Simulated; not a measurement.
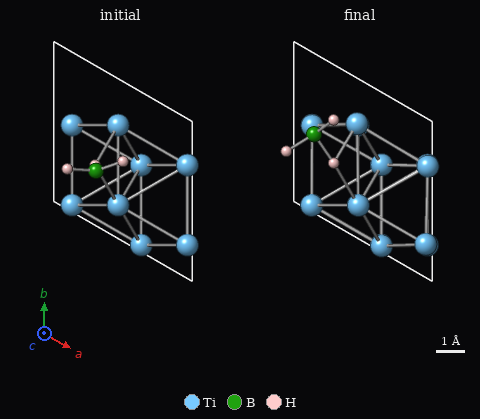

The structure of a slab of composition Ti$_{16}$BH$_{3}$ (cut from the P6_3/mmc phase) before (left) and after (right) a constrained relaxation, at one scale.

Style: ball-and-stick. Shown: the cell of the calculation, outlined in the plane, without the vacuum (origin shifted), along the c axis.

Case: 1 BH3 a cell, inverted, over a hollow Ti-Ti-Ti site. The slab is the (0 0 1) face of Ti with BH3 on it. 8 atoms are held fixed.

The calculation used an electronic-structure code, DFT PBE+D3(BJ), scalar-relativistic, plane waves, PAW. Settings: plane-wave cutoff 420 eV; k-point mesh 4 × 4 × 1; occupations gaussian; smearing width 0.1 eV; no spin polarisation; dipole correction; atoms relaxed in a fixed cell; force threshold 0.04 eV/Å; at most 100 steps.

**Summarise the run.**

The energy falls by 2.726 eV per cell of the calculation in 16 geometry steps. Largest force component left free by the constraints: 1.8 eV/Å at the start, 0.035 eV/Å at the end. The largest move is that of an H atom, 2.06 Å at 63° to the normal (−c side). Largest moves by element: H 2.06 Å, B 1.94 Å, Ti 0.15 Å. The cell stays as it was. Some distances before and after: H–Ti 3.582 → 2.066 Å, B–Ti 3.392 → 2.177 Å, B–Ti 3.458 → 2.312 Å, H–Ti 2.424 → 2.020 Å. New near contacts form, among them: H–Ti (3.58 → 2.07 Å). Among the angles between lasting bonds that change: H–B–H 117.1° → 99.0°, H–B–H 117.1° → 105.9°.

Limits of the set-up: the periodic images lie only 5.8 Å apart, so the values are limited by the cell's size.

The PBE+D3(BJ) relaxation behind this (20 atoms in its input) took 9.2 min on 4 threads of Arm Neoverse V2, with a peak memory of 2.2 GiB. Launch command: `dft run input.yaml --threads 4 --pin off --max-ram 10240MiB --backend cpu --events-out ev --progress --plain --runs-dir out`. The host was shared with other jobs. The program was a development build.
